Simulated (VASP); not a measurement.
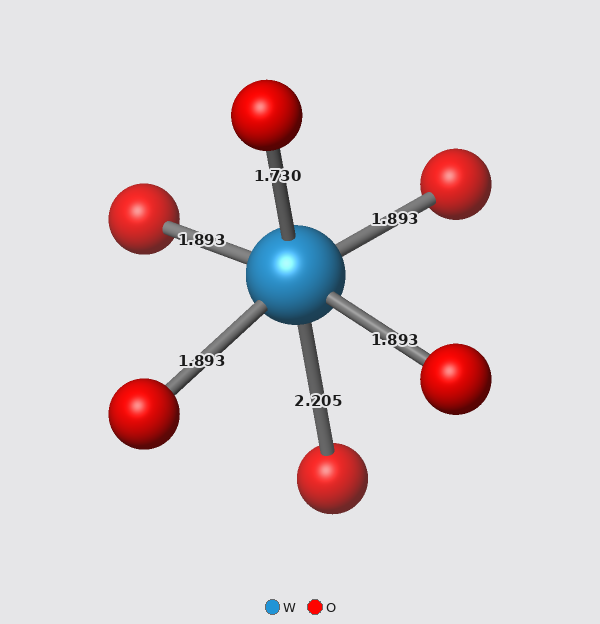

The surroundings of site W1 (at 0.000, 0.500, 0.066) in WO3 (P4/nmm, No. 129), with bond lengths in Å.

Source of the atomic positions: an entry of the Crystallography Open Database, as set up for an electronic-structure calculation.

```
W O
1.0
     5.30310    0.00000    0.00000
     0.00000    5.30310    0.00000
     0.00000    0.00000    3.93480
W O
2 6
Direct
  0.00000 0.50000 0.06640
  0.50000 0.00000 0.93360
  0.00000 0.50000 0.50600
  0.50000 0.00000 0.49400
  0.25000 0.25000 0.00000
  0.75000 0.25000 0.00000
  0.75000 0.75000 0.00000
  0.25000 0.75000 0.00000
```

Bond valence s = exp((R0 − d)/b), R0 fitted to published crystal structures with b = 0.37 Å; R0 in Å: W6+–O 1.913.

**Calculate the bond-valence sum of W1 from the bonds drawn.**

1 × 1.640 + 4 × 1.056 + 1 × 0.454 = 6.32 v.u., against a formal valence of 6: overbonded (bonds short for this ion) by 0.32.

**And over the whole structure?**

```tsv
site	x, y, z	formal valence	bond-valence sum	difference
W1	0.000, 0.500, 0.066	+6	6.36	0.36
O1	0.000, 0.500, 0.506	−2	2.11	0.11
O2	0.250, 0.250, 0.000	−2	2.13	0.13
```

These sums include all anions within 5 Å. The global instability index (root mean square of the differences over all atoms) is 0.21 v.u.: above 0.2, which by the usual rule of thumb marks a strained structure. The cell was not relaxed for this table, and a volume that is off by a few per cent shifts all sums together.

Run time: the PBE single point behind this (8 atoms in its input) needed 87 s of wall time on one MPI rank of Intel Xeon Platinum 8259CL (Skylake/Cascade Lake). Command: `mpirun -np 1 vasp_std > vasp.out`. The host was shared with other jobs, which can slow a run.
